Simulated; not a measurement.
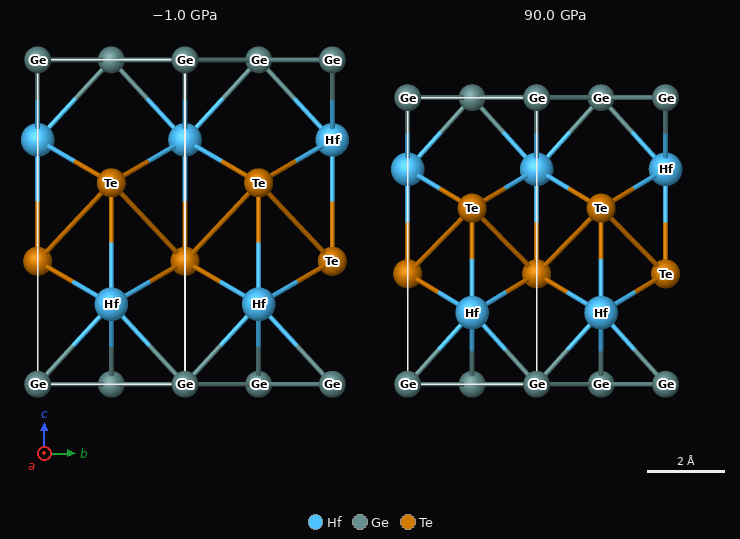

A crystal of HfGeTe (set up in P4/nmm), relaxed (cell and atoms) at several target pressures. The picture shows the first and the last member. Style: ball-and-stick. Shown: the cell of the calculation, repeated 1 × 2 × 1 with one cell outlined, along the a axis.

Computed with an electronic-structure code: DFT PBEsol, scalar-relativistic, plane waves, PAW. Set-up: plane-wave cutoff 420 eV; k-point mesh 10 × 10 × 4 at −1.0 to 12.0, 10 × 10 × 6 at 25.0 to 90.0 GPa; occupations gaussian; smearing width 0.1 eV; no spin polarisation; cell and atoms relaxed; force threshold 0.008 eV/Å.

| pressure (GPa) | volume (Å³/atom) | a (Å) | c (Å) |
| --- | --- | --- | --- |
| −1.0 | 20.932 | 3.849 | 8.477 |
| 0.0 | 20.730 | 3.838 | 8.444 |
| 1.0 | 20.531 | 3.825 | 8.418 |
| 4.0 | 19.999 | 3.793 | 8.341 |
| 12.0 | ? | ? | ? |
| 25.0 | 17.532 | 3.628 | 7.992 |
| 50.0 | 15.839 | 3.502 | 7.751 |
| 90.0 | 14.162 | 3.369 | 7.488 |

> Estimate the missing row from the others, and compare with the calculation.

Murnaghan's form V = V₀(1 + B′P/B₀)^(−1/B′), with V₀ = 20.730 Å³ from the row at zero pressure, fits the other rows with B₀ = 107 GPa and B′ = 3.72 (largest miss 0.027 Å³). At 12.0 GPa it gives 20.730 × (1 + 3.72 × 12.0/107)^(−1/3.72) = 18.875 Å³ per atom. The calculation gives 18.861 Å³/atom (a = 3.720 Å, c = 8.178 Å). The estimate is 0.014 Å³/atom too high. From the first member to the last: Hf–Hf 3.849 → 3.369 Å, Te–Te 3.849 → 3.369 Å, Te–Te 3.407 → 2.937 Å.

The whole series:

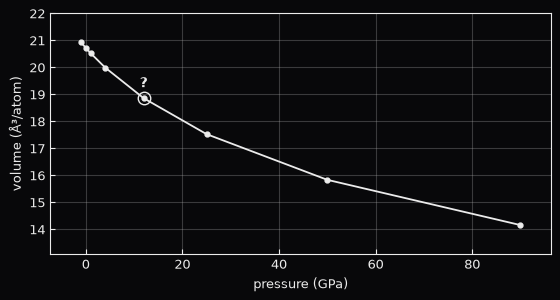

Whether another phase lies lower wasn't checked.

Cost: 8 of the runs behind this (inputs of 6 atoms) took 2.5 to 4.7 min of wall time each (median 3 min), on one thread of Arm Neoverse V1. Of these: PBEsol cell relaxation, 3.3 min. Launch command: `dft run input.yaml --threads 1 --pin off --max-ram 2560MiB --backend cpu --events-out ev --progress --plain --runs-dir out`. The hosts were shared, so the times are rough. The program was a development build.
